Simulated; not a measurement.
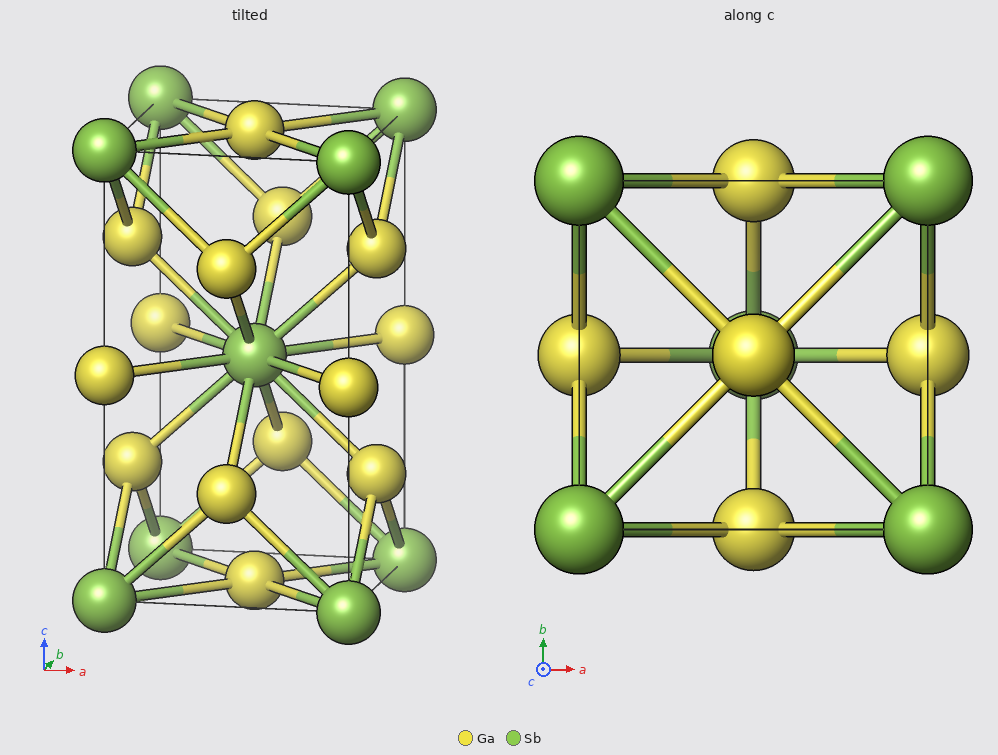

The image is a ball-and-stick drawing of a crystal, viewed slightly off an axis and along the c axis. The conventional unit cell is outlined; an atom on or near a face, edge or corner is repeated at each equivalent position.

Ga3Sb, space group I4/mmm (No. 139), a = 4.493 Å, b = 4.493 Å, c = 8.270 Å, α = 90.00°, β = 90.00°, γ = 90.00°. The structure comes from a structure listed in the Materials Project. Earlier steps of the study may have refined or changed the cell and positions. A calculation with the program used it as input.

This one geometry was computed with an electronic-structure code (DFT, plane waves, PAW) at four levels of theory: PBE+D3(BJ) with spin-orbit coupling, r2SCAN, LDA and PBE+D3(BJ).

Question: Which level gives the highest pressure at this volume, and what does that say about its equilibrium volume?

Answer: Highest: r2SCAN (0.8 GPa), which points to the largest equilibrium volume. Lowest, with the smallest volume: LDA (-2.0 GPa). Levels within 0.5 GPa of each other can't be told apart.

Question: How does the band gap change with the level of theory?

Answer: All levels give a metal.

Question: Collect the results in a table.

Answer:
| level | cutoff (eV) | k-mesh of the run's cell | gap (eV) | pressure (GPa) |
| --- | --- | --- | --- | --- |
| PBE+D3(BJ) with spin-orbit coupling | 420 | 14×14×14 | metal | 0.0 |
| r2SCAN | 500 | 14×14×14 | metal | 0.8 |
| LDA | 420 | 14×14×14 | metal | -2.0 |
| PBE+D3(BJ) | 420 | 14×14×14 | metal | 0.0 |

Gaps are taken on the k-mesh, the band path or extra points of each run.

Wall times with 4 atoms in the input: PBE+D3(BJ) single point, 83 s; LDA single point, 88 s; r2SCAN single point, 2.4 min; PBE+D3(BJ) single point with spin-orbit coupling, 3.7 min. They ran on one thread of Intel Xeon 6975P-C (Granite Rapids). Launch command: `dft run input.yaml --threads 1 --pin off --max-ram 2560MiB --backend cpu --events-out ev --progress --plain --runs-dir out`. Each time covers all that its run computed. The hosts were shared with other jobs. The program was a development build.
